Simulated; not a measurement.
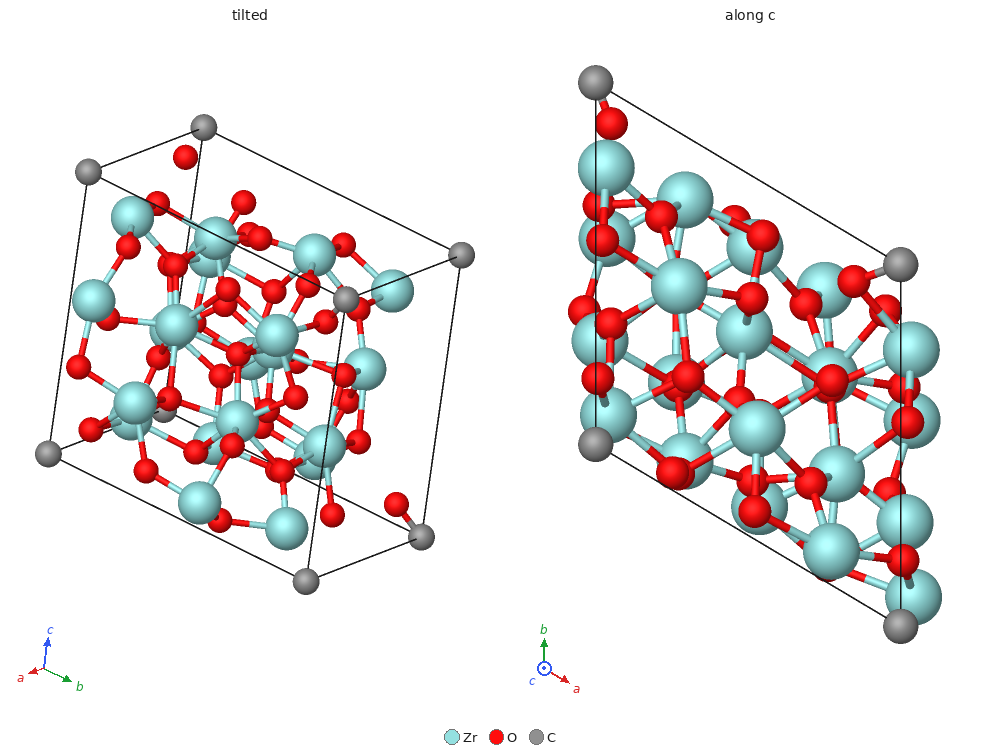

The image is a ball-and-stick drawing of a crystal, viewed slightly off an axis and along the c axis. One simulation cell is framed, with atoms on its boundary repeated.

- The compound is Zr16CO32.
- The structure is triclinic, space group P1.
- Atoms per cell: 49 (16 Zr, 1 C, 32 O).

The model was built from a structure listed in the Materials Project, repeated into a supercell with a point defect put in. The atoms were relaxed in a fixed cell with DFT PBE, scalar-relativistic, plane waves, PAW.

Run time: the PBE relaxation behind this took 5.7 min of wall time on 4 threads of Intel Xeon Platinum 8375C (Ice Lake). Shared host; development build.
